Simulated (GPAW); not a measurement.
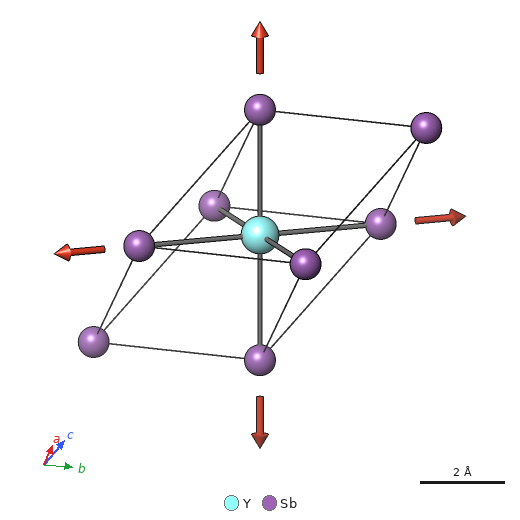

YSb, rock salt (NaCl type), space group Fm-3m (No. 225). The run's cell of 2 atoms is drawn unstrained, with atoms on its boundary repeated; the arrows mark the Cartesian directions x and y, along which it is stretched or compressed while the other dimension is held. The atoms keep their fractional positions. The cell is a structure as deposited in the Crystallography Open Database.

Alike in all runs: GPAW 26.7.0; functional PBEsol; potentials PAW data sets generated in the run's folder for this functional; cutoff 600 eV; k mesh 8 × 8 × 8 on the run's cell of 2 atoms; occupations fermi-dirac, width 0.05 eV; no spin polarisation; no spin-orbit coupling. Stress is positive in compression, averaged over the directions named.

```tsv
strain (%)	ΔE (meV/atom)	stress along x/y (GPa)	stress across, z (GPa)
−4	19.0	5.60	-1.02
−2	-4.8	1.13	-1.67
−1	?	?	?
0	0.0	-2.35	-2.35
+1	11.3	-3.78	-2.67
+2	27.8	-5.03	-2.99
+4	73.9	-7.05	-3.58
```

> Fit the stress along the strain with a parabola, read off its slope at zero strain, and fill in the missing row.

The slope at zero strain is -157 GPa per unit strain, so the clamped-ion biaxial stiffness at fixed height (C11 + C12 in these axes where the plane is isotropic) is about 160 GPa. The fit puts the stress at −1 % at -0.66 GPa. The run gave -0.72 GPa along, -2.01 GPa across and ΔE = -5.6 meV/atom.

> At which strain does the stress along the strained direction vanish?

Near −1.4 %: the cell as given is stretched along it at this level of theory (-2.3 GPa), so the energy is least there and not at zero.

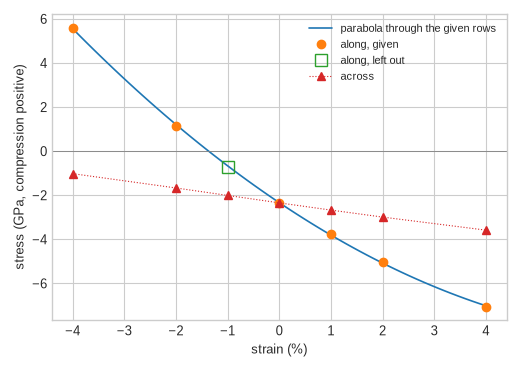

Stress against strain.

Caveat: the density grid can change from cell to cell, which puts small steps into energies and stress.

Cost: 7 timed runs behind this (PBEsol single point; inputs of 2 atoms) took 24 to 59 s of wall time each (median 43 s), on one thread of Arm Neoverse V2. The hosts were shared with other jobs, which can slow a run.
